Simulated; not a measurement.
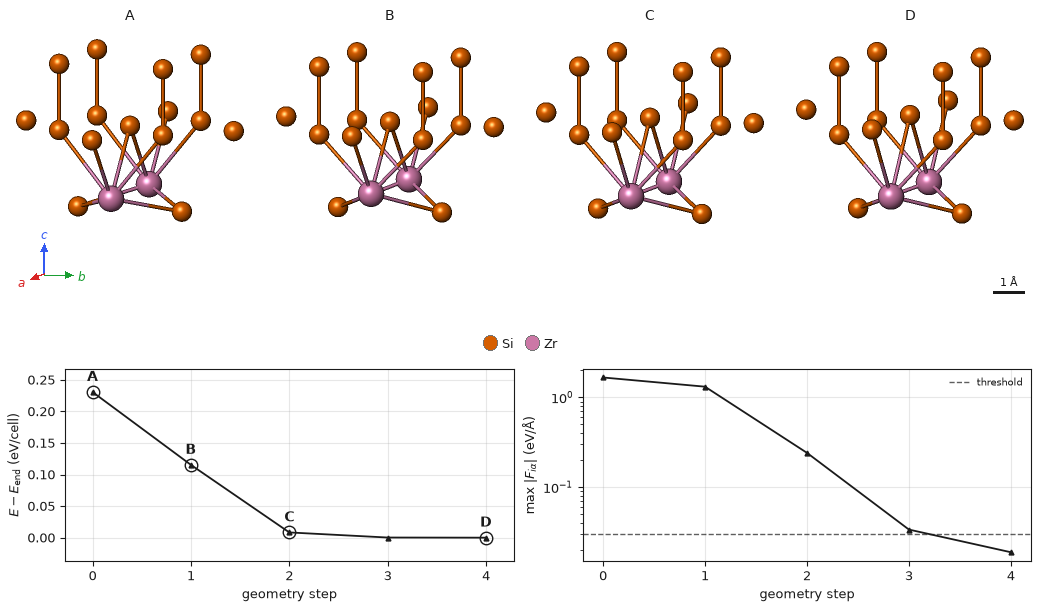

Frames of a constrained relaxation of a slab of composition Zr₄Si₁₁ (cut from the Cmcm phase), marked on the history of the run. Style: ball-and-stick. Shown: the atoms within 4.2 Å of the atom that moves most (axes of the 2 × 2 repeat of the cell, outlined in the plane, without the vacuum (origin shifted)), slightly off an axis.

Case: Si put at a top Si site. The slab is the (0 1 0) face of ZrSi2 with Si on it. 6 atoms are held fixed.

Method: DFT PBEsol, scalar-relativistic, plane waves, PAW.

The input:
```yaml
crystal:
  lattice:
    - [3.6567655739, 0.0, 0.0]
    - [0.0, 3.6742585529, 0.0]
    - [0.0, 0.0, 33.5726425038]
  atoms:
    - { symbol: Si, position: [0.25, 0.5, 0.2531823344] }
    - { symbol: Si, position: [0.75, 0.0, 0.2533834639] }
    - { symbol: Zr, position: [0.75, 0.5, 0.3163154829] }
    - { symbol: Si, position: [0.25, 0.0, 0.338337833] }
    - { symbol: Si, position: [0.75, 0.0, 0.3851589092] }
    - { symbol: Zr, position: [0.25, 0.5, 0.4071812592] }
    - { symbol: Si, position: [0.25, 0.0, 0.4701387445] }
    - { symbol: Si, position: [0.75, 0.5, 0.4703492531] }
    - { symbol: Zr, position: [0.75, 0.0, 0.5330670603] }
    - { symbol: Si, position: [0.25, 0.5, 0.5559707859] }
    - { symbol: Si, position: [0.75, 0.5, 0.6045668686] }
    - { symbol: Zr, position: [0.25, 0.0, 0.6221294531] }
    - { symbol: Si, position: [0.25, 0.5, 0.6881266341] }
    - { symbol: Si, position: [0.75, 0.0, 0.6877753143] }
    - { symbol: Si, position: [0.25, 0.5, 0.7542519026] }
basis:
  ecutwfc: 420
kpoints:
  mp_grid: { grid: [8, 8, 1] }
hamiltonian:
  xc: pbesol
scf:
  occupations: { method: gaussian, width: 0.1 }
output:
  forces: true
  eigenvalues: true
  write_density: true
  write_potential: true
  elf: true
  volumetric_format: npy
relax:
  adjacent_minimum: "off"
  f_tol: 0.03
  max_steps: 70
  constraints: [{ sites: [0, 1, 2, 3, 4, 5] }]
efield:
  axis: 3
  dipole_correction: true
  ramp_width: 0.04
```

Run as
```bash
dft run input.yaml --threads 2 --pin off --max-ram 5120MiB --backend cpu --events-out ev --progress --plain --runs-dir out
```

Q: Describe the path.

A: The energy falls by 0.231 eV per cell of the calculation in 4 geometry steps. The largest force component left free by the constraints goes from 1.7 to 0.019 eV/Å. The largest move is that of Si14, 0.36 Å along the normal (+c). By element the largest moves are Si 0.36 Å, Zr 0.07 Å. The cell stays as it was. Among the contacts that change: Zr12–Si14 2.864 → 3.089 Å, Zr12–Si13 2.878 → 2.703 Å, Si13–Si15 2.220 → 2.287 Å, Si11–Zr12 2.658 → 2.692 Å. Among the angles between lasting bonds that change: Zr12–Si14–Zr12 79.4° → 72.6°. The run took 3.8 min on 2 threads of Intel(R) Xeon(R) Platinum 8259CL CPU @ 2.50GHz (Skylake/Cascade Lake) (shared host), peak memory 1 GiB. From step 0 to 1: Zr12 moves most (0.17 Å), energy −0.115 eV per cell of the calculation. From step 1 to 2: Si14 moves most (0.13 Å), energy −0.107 eV per cell of the calculation. From step 2 to 4: Si14 moves most (0.09 Å), energy −8.3 meV per cell of the calculation.

```json
{"step": "0", "E − E(0), meV/atom": "0.00", "largest force component, eV/Å": "1.6672"}
{"step": "1", "E − E(0), meV/atom": "-7.69", "largest force component, eV/Å": "1.3175"}
{"step": "2", "E − E(0), meV/atom": "-14.82", "largest force component, eV/Å": "0.2419"}
{"step": "3", "E − E(0), meV/atom": "-15.36", "largest force component, eV/Å": "0.0339"}
{"step": "4", "E − E(0), meV/atom": "-15.37", "largest force component, eV/Å": "0.0190"}
```

Limits of the set-up: the periodic images lie only 3.7 Å apart, so the values are limited by the cell's size.
